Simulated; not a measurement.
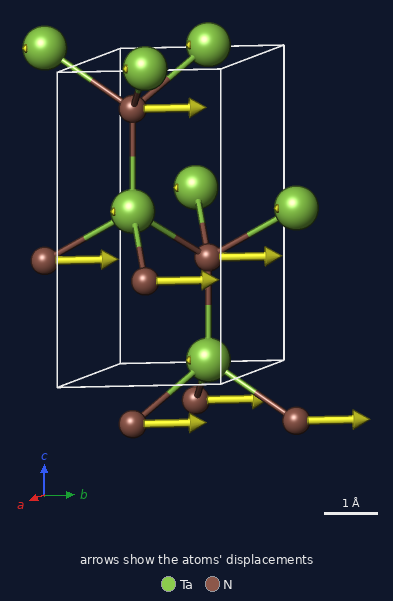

One vibrational mode of solid TaN at the zone centre. The yellow arrows give the relative displacements of the atoms. A ball-and-stick model of the cell of the calculation, seen slightly off an axis.

Computed with DFT PBE, scalar-relativistic, plane waves, PAW. Settings: plane-wave cutoff 420 eV; k-point mesh 18 × 18 × 8; occupations fermi dirac; smearing width 0.15 eV; no spin polarisation.

The frequencies depend somewhat on the k-mesh and the smearing.

What mode is this, and where does it lie in the spectrum?

Answer. This is the E₁ mode (doubly degenerate; one member of the set is drawn) at 58.0 meV, optical level 4 of 6, counted from below, infrared- and Raman-active by symmetry. The N sublattice moves against the Ta sublattice, along b; the kinetic energy is shared as N 93 %, Ta 7 %. In this calculation the crystal has no gap, so free carriers would screen its infrared response.

Timing: a run of the PBE phonon calculation behind this needed 12 min on one thread of Intel Xeon Platinum 8375C (Ice Lake), with a peak memory of 2.2 GiB. The host was shared with other jobs. The program was a development build.
